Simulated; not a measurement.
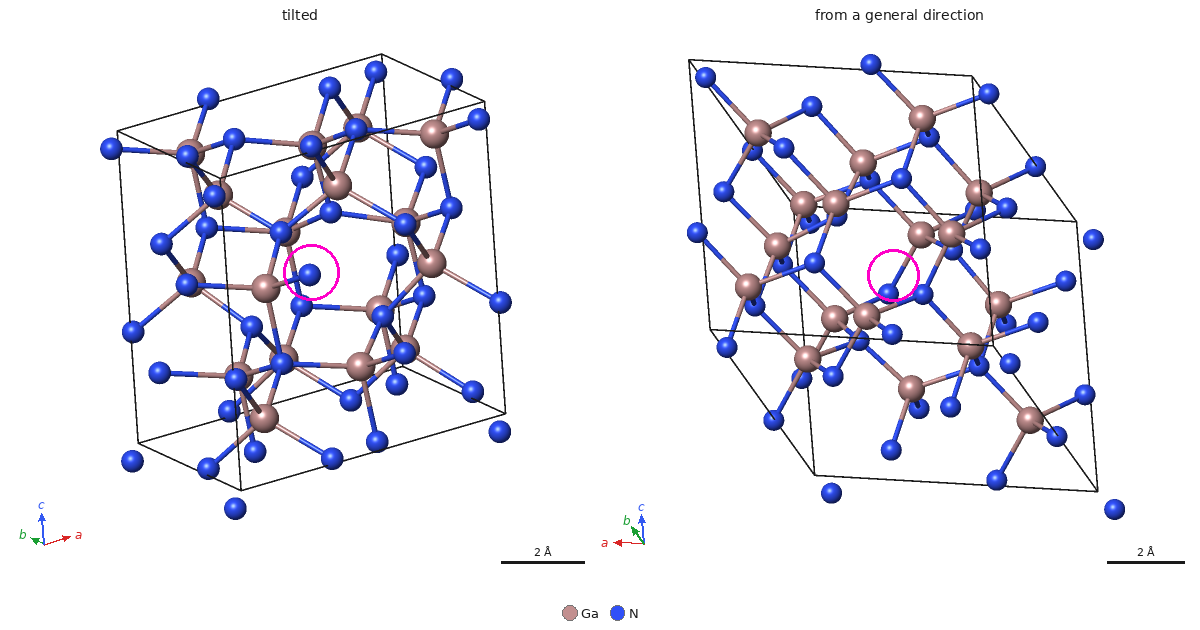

Crystal structure, ball-and-stick style, seen slightly off an axis and from a general direction. The frame is the supercell; atoms at its boundary are shown with their periodic copies. The host is GaN, in a cell of 36 sites, and the cell carries a charge of -3. A ring marks the defect's site.

Which defect is modelled here, and what are its neighbours?

A gallium vacancy. Around the empty site lie four N at about 2.1 Å.

Computational set-up: unnamed code, DFT PBEsol, scalar-relativistic, plane waves, PAW, a basis cut at 420 eV, the zone sampled with 2×2×2 points, Gaussian smearing of 0.02 eV, collinear spins.

Does the cell have a net magnetic moment?

No net moment.

The atoms were relaxed in the host's cell with the program, DFT PBEsol, scalar-relativistic, plane waves, PAW.

Time and hardware: the PBEsol relaxation behind this (35 atoms in its input) took 1.9 min (wall time) on 8 threads of Arm Neoverse V1, with a peak memory of 2.9 GiB. The machine was shared, so the time is rough. The program was a development build.
